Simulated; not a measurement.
System: H.

Input

```
crystal:
  lattice:
    - [5.4326, 0.0, 0.0]
    - [-2.7163, 4.7047696086, 0.0]
    - [0.0, 0.0, 4.4946]
  atoms:
    - { symbol: H, position: [0.3333333333, 0.6666666667, 0.25], spin: 1.05 }
    - { symbol: H, position: [0.6666666667, 0.3333333333, 0.75], spin: 1.05 }
basis:
  ecutwfc: 520.0
kpoints:
  mp_grid: { grid: [6, 6, 6] }
hamiltonian:
  xc: pbe
scf:
  occupations: { method: gaussian, width: 0.05 }
output:
  forces: true
  stress: true
  eigenvalues: true
  populations: true
  write_density: true
  write_potential: true
  elf: true
  volumetric_format: npy
magnetization:
  spin_polarized: true
```

Run with:

```sh
dft run input.yaml --threads 1 --pin off --max-ram 2048MiB --backend cpu --events-out ev --progress --plain --runs-dir out
```

Below, planes, directions and counts refer to the conventional cell (a = 5.43 Å, b = 5.43 Å, c = 4.49 Å, α = 90.00°, β = 90.00°, γ = 120.00°).

Space group P6₃/mmc; a cell that goes back to a database of computed crystals (as listed there, or changed since), not necessarily the ambient phase; spin-polarised.

These are results of DFT PBE, scalar-relativistic, plane waves, PAW, not measurements.

### What can the converged valence pseudo-density, electron localisation function and spin density tell about the bonding?

H–H (3.86 Å): ρ is about 0.003 e/Å³ halfway; the ELF is about 0 at the midpoint.
The largest spin moments sit on H: +1.0 μB (×2) in one cell of 2 atoms: parallel main moments (a ferromagnetic arrangement) in this solution. The cell of the calculation (2 atoms) carries 2.0 μB of net spin moment.

### Metal or insulator at this level of theory?

It is gapped, with a Kohn–Sham gap of 6.8 eV on the k-point mesh (the band edges may lie off the mesh, which would make the gap smaller).

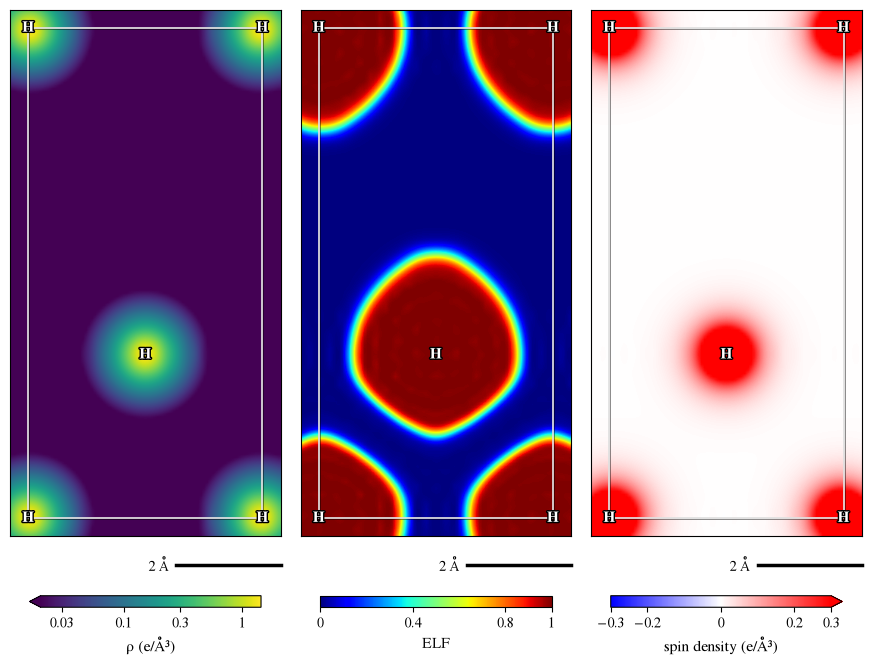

Computed valence pseudo-density, electron localisation function and spin density on the (110) plane of the conventional cell, in this order. 

Cost: the PBE single point behind this (2 atoms in its input) took 13 s of wall time on one thread of Arm Neoverse V1, with a peak memory of 0.34 GiB. The host was shared with other jobs. The program was a development build.
